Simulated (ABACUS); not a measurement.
## Run report: Ta, band-structure run (part 1 of 2)

Ta (Im-3m, 1 atom in the cell), computed with Kohn-Sham DFT of a periodic cell, PBE, spin-orbit coupling, PseudoDojo NC FR 0.4 PBE stringent, no spin polarisation (ABACUS 3.10.1).

The structure derives from an entry of the Crystallography Open Database. It belongs to a series of runs on one base structure; here: bands on the converged density.

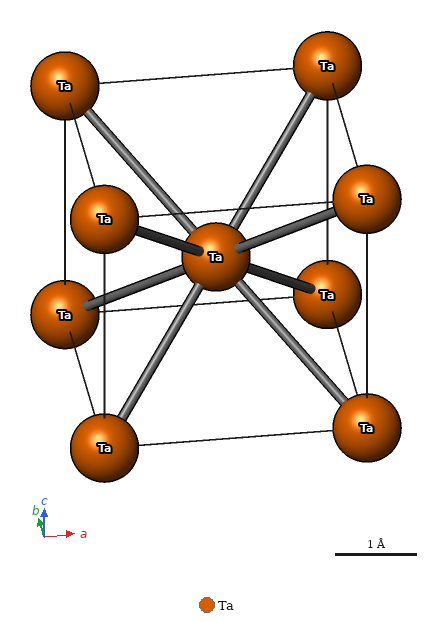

Figure 1. The structure (ball-and-stick view of the cell 2 times as large as that of the calculation, set on its symmetry axes, seen at an oblique angle). Near neighbours in the crystal (not all of them lie inside the picture): Ta has 8 Ta at 2.86 Å.

**Results in brief**

- outcome: converged
- space group (tolerance 0.01 Å): Im-3m (229)
- electrons treated: 27
- Fermi energy of the self-consistent step: 23.322 eV
- hardware: 4 threads of Intel Xeon (Sapphire Rapids), 16 GiB of memory available, shared host

**Remarks**

Points of doubt noted for this run: home made orbitals.

**Input**
```
INPUT_PARAMETERS
suffix              Ta
calculation         nscf
basis_type          lcao
pseudo_dir          ./
orbital_dir         ./
symmetry            -1
dft_functional      pbe
ecutwfc             132.0
pseudo_rcut         10
nspin               4
nbands              48
ks_solver           genelpa
smearing_method     fd
smearing_sigma      0.00367493
scf_thr             1e-07
scf_nmax            100
mixing_type         broyden
mixing_beta         0.4
noncolin            0
lspinorb            1
init_chg            file
out_band            1
```

**File STRU**
```
ATOMIC_SPECIES
Ta 180.9479 Ta.upf

NUMERICAL_ORBITAL
Ta_confined-atom_7au_3s2p2d2f.orb

LATTICE_CONSTANT
1.8897261246

LATTICE_VECTORS
-1.6512800000 1.6512800000 1.6512800000
1.6512800000 -1.6512800000 1.6512800000
1.6512800000 1.6512800000 -1.6512800000

ATOMIC_POSITIONS
Direct

Ta
0.0
1
0.0000000000 0.0000000000 0.0000000000 1 1 1
```

**File KPT**
```
K_POINTS
8
Line
0.00000000 0.00000000 0.00000000 10 // G
0.50000000 -0.50000000 0.50000000 10 // H
0.00000000 0.00000000 0.50000000 10 // N
0.00000000 0.00000000 0.00000000 10 // G
0.25000000 0.25000000 0.25000000 10 // P
0.50000000 -0.50000000 0.50000000 1 // H
0.25000000 0.25000000 0.25000000 10 // P
0.00000000 0.00000000 0.50000000 1 // N
```

Launched with:
```bash
OMP_NUM_THREADS=1 mpirun -np 4 abacus > log
```

**Output**
```
ABACUS v3.10.1

               Atomic-orbital Based Ab-initio Computation at UStc

 ------------------------------------------------------------------------------------

 READING GENERAL INFORMATION
                           global_out_dir = OUT.Ta/
                           global_in_card = INPUT
                               pseudo_dir = ./
                              orbital_dir = ./
                                    DSIZE = 4
                                    GSIZE = 1

 READING UNITCELL INFORMATION
                                    ntype = 1
                  lattice constant (Bohr) = 1.88973
              lattice constant (Angstrom) = 1

 READING ATOM TYPE 1
                               atom label = Ta
                      L=0, number of zeta = 3
                      L=1, number of zeta = 2
                      L=2, number of zeta = 2
                      L=3, number of zeta = 2
             number of atom for this type = 1
               magnetization of element 1 = [ 0, 0, 0 ]

                        TOTAL ATOM NUMBER = 1
DIRECT COORDINATES
    atom                   x                   y                   z     mag                  vx                  vy                  vz
taud_Ta1            0.0000000000        0.0000000000        0.0000000000  0.0000        0.0000000000        0.0000000000        0.0000000000

                          Volume (Bohr^3) = 121.54
                             Volume (A^3) = 18.0103

 Lattice vectors: (Cartesian coordinate: in unit of a_0)
             -1.65128            +1.65128            +1.65128
             +1.65128            -1.65128            +1.65128
             +1.65128            +1.65128            -1.65128
 Reciprocal vectors: (Cartesian coordinate: in unit of 2 pi/a_0)
                   +0           +0.302795           +0.302795
            +0.302795                  +0           +0.302795
            +0.302795           +0.302795                  +0
 The esolver type has been set to : ksdft_lcao

                PAO radial cut off (Bohr) = 10

 Read in pseudopotential file is Ta.upf
                     pseudopotential type = NC
          exchange-correlation functional = PBE
                 nonlocal core correction = 1
                        valence electrons = 27
                                     lmax = 3
                           number of zeta = 8
                     number of projectors = 14
                           L of projector = 0
                           L of projector = 0
                           L of projector = 1
                           L of projector = 1
                           L of projector = 1
                           L of projector = 1
                           L of projector = 2
                           L of projector = 2
                           L of projector = 2
                           L of projector = 2
                           L of projector = 3
                           L of projector = 3
                           L of projector = 3
                           L of projector = 3
     initial pseudo atomic orbital number = 34

 SETUP THE ELECTRONS NUMBER
            electron number of element Ta = 27
      total electron number of element Ta = 27
            AUTOSET number of electrons:  = 27
                           occupied bands = 27
                                   NLOCAL = 66
                                   NBANDS = 48
                                   NBANDS = 48
                                   NLOCAL = 66

%%%%%%%%%%%%%%%%%%%%%%%%%%%%%%%%%%%%%%%%%%%%%%%%%%%%%%%%%%%%%%%%%%%%%%%%%%%%%%%%%%%%%%%%%%%%%%%%%%%%%%%%%%
 Warning: the number of valence electrons in pseudopotential > 5 for Ta: [Xe] 4f14 5d3 6s2
 Pseudopotentials with additional electrons can yield (more) accurate outcomes, but may be less efficient.
 If you're confident that your chosen pseudopotential is appropriate, you can safely ignore this warning.
%%%%%%%%%%%%%%%%%%%%%%%%%%%%%%%%%%%%%%%%%%%%%%%%%%%%%%%%%%%%%%%%%%%%%%%%%%%%%%%%%%%%%%%%%%%%%%%%%%%%%%%%%%

 SETUP THE PLANE WAVE BASIS
 energy cutoff for charge/potential (unit:Ry) = 528
            fft grid for charge/potential = [ 40, 40, 40 ]
                        fft grid division = [ 5, 5, 5 ]
        big fft grid for charge/potential = [ 8, 8, 8 ]
                                     nbxx = 128
                                     nrxx = 16000

 SETUP PLANE WAVES FOR CHARGE/POTENTIAL
                    number of plane waves = 24883
                         number of sticks = 1151

 PARALLEL PW FOR CHARGE/POTENTIAL
     PROC   COLUMNS(POT)             PW
        1            288           6222
        2            287           6219
        3            288           6221
        4            288           6221
 --------------- sum -------------------
        4           1151          24883
                            number of |g| = 238
                                  max |g| = 47.6762
                                  min |g| = 0.18337

----------- Double Check Mixing Parameters Begin ------------
mixing_type: broyden
mixing_beta: 0.4
mixing_gg0: 1
mixing_gg0_min: 0.1
mixing_beta_mag: 1.6
mixing_gg0_mag: 0
mixing_ndim: 8
----------- Double Check Mixing Parameters End ------------

 SETUP K-POINTS
                                    nspin = 4
                                   nkstot = 62
K-POINTS DIRECT COORDINATES
 KPOINTS    DIRECT_X    DIRECT_Y    DIRECT_Z  WEIGHT
       1  0.00000000  0.00000000  0.00000000  1.0000
       2  0.05000000 -0.05000000  0.05000000  1.0000
       3  0.10000000 -0.10000000  0.10000000  1.0000
       4  0.15000000 -0.15000000  0.15000000  1.0000
       5  0.20000000 -0.20000000  0.20000000  1.0000
       6  0.25000000 -0.25000000  0.25000000  1.0000
       7  0.30000000 -0.30000000  0.30000000  1.0000
       8  0.35000000 -0.35000000  0.35000000  1.0000
       9  0.40000000 -0.40000000  0.40000000  1.0000
      10  0.45000000 -0.45000000  0.45000000  1.0000
      11  0.50000000 -0.50000000  0.50000000  1.0000
      12  0.45000000 -0.45000000  0.50000000  1.0000
      13  0.40000000 -0.40000000  0.50000000  1.0000
      14  0.35000000 -0.35000000  0.50000000  1.0000
      15  0.30000000 -0.30000000  0.50000000  1.0000
      16  0.25000000 -0.25000000  0.50000000  1.0000
      17  0.20000000 -0.20000000  0.50000000  1.0000
      18  0.15000000 -0.15000000  0.50000000  1.0000
      19  0.10000000 -0.10000000  0.50000000  1.0000
      20  0.05000000 -0.05000000  0.50000000  1.0000
      21  0.00000000  0.00000000  0.50000000  1.0000
      22  0.00000000  0.00000000  0.45000000  1.0000
      23  0.00000000  0.00000000  0.40000000  1.0000
      24  0.00000000  0.00000000  0.35000000  1.0000
      25  0.00000000  0.00000000  0.30000000  1.0000
      26  0.00000000  0.00000000  0.25000000  1.0000
      27  0.00000000  0.00000000  0.20000000  1.0000
      28  0.00000000  0.00000000  0.15000000  1.0000
      29  0.00000000  0.00000000  0.10000000  1.0000
      30  0.00000000  0.00000000  0.05000000  1.0000
[... 32 further k points ...]

           k-point number in this process = 62
       minimum distributed K point number = 62

[... K-POINTS CARTESIAN COORDINATES: 62 rows ...]

[... K-POINTS DIRECT COORDINATES: 62 rows ...]

 SETUP PLANE WAVES FOR WAVE FUNCTIONS
     energy cutoff for wavefunc (unit:Ry) = 132
              fft grid for wave functions = [ 40, 40, 40 ]
                    number of plane waves = 4093
                         number of sticks = 345

 PARALLEL PW FOR WAVE FUNCTIONS
     PROC   COLUMNS(POT)             PW
        1             86           1023
        2             86           1023
        3             86           1023
        4             87           1024
 --------------- sum -------------------
        4            345           4093

 SET NONLOCAL PSEUDOPOTENTIAL PROJECTORS
 max number of nonlocal projetors among all species is 14

 -------------------------------------------
 NONSELF-CONSISTENT
 -------------------------------------------

 SETUP SEARCHING RADIUS FOR PROGRAM TO SEARCH ADJACENT ATOMS
                  longest orb rcut (Bohr) = 7
   longest nonlocal projector rcut (Bohr) = 2.34
                     search radius (Bohr) = 18.7
              searching radius is (Bohr)) = 18.7
         searching radius unit is (Bohr)) = 1.89
                         PeriodicBoundary = 1
                        Radius(unit:lat0) = 9.89
                                   glayer = [ 6, 6, 6 ]
                             glayer_minus = [ 5, 5, 5 ]

Find the coordinate range of the input atom(unit:lat0).
                                  min_tau = [ -24.8, -24.8, -24.8 ]
                                  max_tau = [ 24.8, 24.8, 24.8 ]
                                BoxNumber = [ 11, 11, 11 ]

 SETUP EXTENDED REAL SPACE GRID FOR GRID INTEGRATION
                          real space grid = [ 40, 40, 40 ]
                 big cell numbers in grid = [ 8, 8, 8 ]
             meshcell numbers in big cell = [ 5, 5, 5 ]
                        extended fft grid = [ 13, 13, 13 ]
                dimension of extened grid = [ 35, 35, 35 ]
                            UnitCellTotal = 125
              Atom number in sub-FFT-grid = 1
    Local orbitals number in sub-FFT-grid = 66
                                ParaV.nnr = 172244
                                 init_chg = file
 try to read charge from file
 Read in the charge density: OUT.Ta//Ta-CHARGE-DENSITY.restart

 LCAO ALGORITHM --------------- ION=   1  ELEC=   1--------------------------------
[... levels at 62 k points of this process ...]

total magnetism (Bohr mag/cell)	1.16742e-13	1.53827e-14	-8.16886e-14
       absolute magnetism (Bohr mag/cell) = 3.96848e-13

 Density error is 0.00000000000
----------------------------------------------------------
     Energy           Rydberg                 eV
----------------------------------------------------------
 E_KohnSham     -648.1994165935      -8819.2055059478
 E_KS(sigma->0) -648.1987732169      -8819.1967523599
 E_Harris       -648.1994165935      -8819.2055059478
 E_band         1.1688840193         15.9034829636
 E_one_elec     -310.1757684062      -4220.1578318527
 E_Hartree      191.8207982410       2609.8558509860
 E_xc           -104.7463355578      -1425.1470082067
 E_Ewald        -425.0968241173      -5783.7390096986
 E_entropy(-TS) -0.0012867532        -0.0175071758
 E_descf        0.0000000000         0.0000000000
 E_exx          0.0000000000         0.0000000000
 E_Fermi        1.7703990567         24.0875149054
----------------------------------------------------------

 charge density convergence is achieved
 final etot is -8819.2055059 eV
 EFERMI = 24.087514905 eV
```
